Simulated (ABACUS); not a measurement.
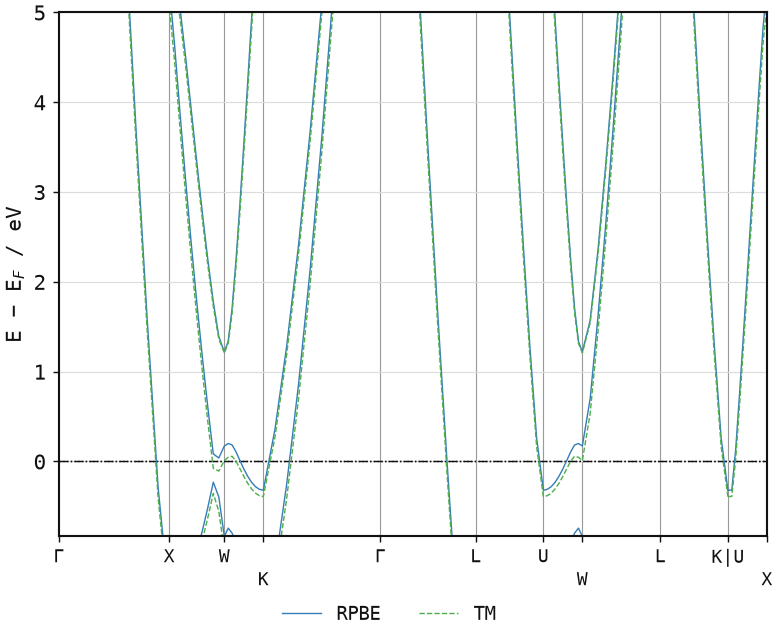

Band structures of fcc Al, space group Fm-3m, 1 atom in the primitive cell (cubic a = 4.050 Å), by two methods on the same cell. Each is counted from its own Fermi level.

How do the methods compare?

Answer. Both give a metal. Levels within 1 eV of the Fermi level differ by 0.12 eV on average and by 0.16 eV at most (between W and L). Filled levels 1 to 5 eV under it lie 0.13 eV deeper on average in TM than in RPBE.

Settings. RPBE: SG15 ONCV 1.2 PBE, no spin polarisation, no spin-orbit coupling, 816 eV cutoff, Fermi-Dirac smearing of 0.05 eV (ABACUS 3.10.1). TM: SG15 ONCV 1.2 PBE, no spin polarisation, no spin-orbit coupling, 939 eV cutoff, Fermi-Dirac smearing of 0.05 eV (ABACUS).

The density is read from an earlier self-consistent run, whose mesh may be coarse. The potentials were made for another functional.

Wall time of the runs: RPBE band structure, 3.9 s on 4 MPI ranks of AMD EPYC 7R43 (Zen 3); TM band structure, 6.8 s on 4 MPI ranks of AMD EPYC 9R45 (Zen 5). Each time covers all that its run computed. The hosts were shared, so the times are rough.
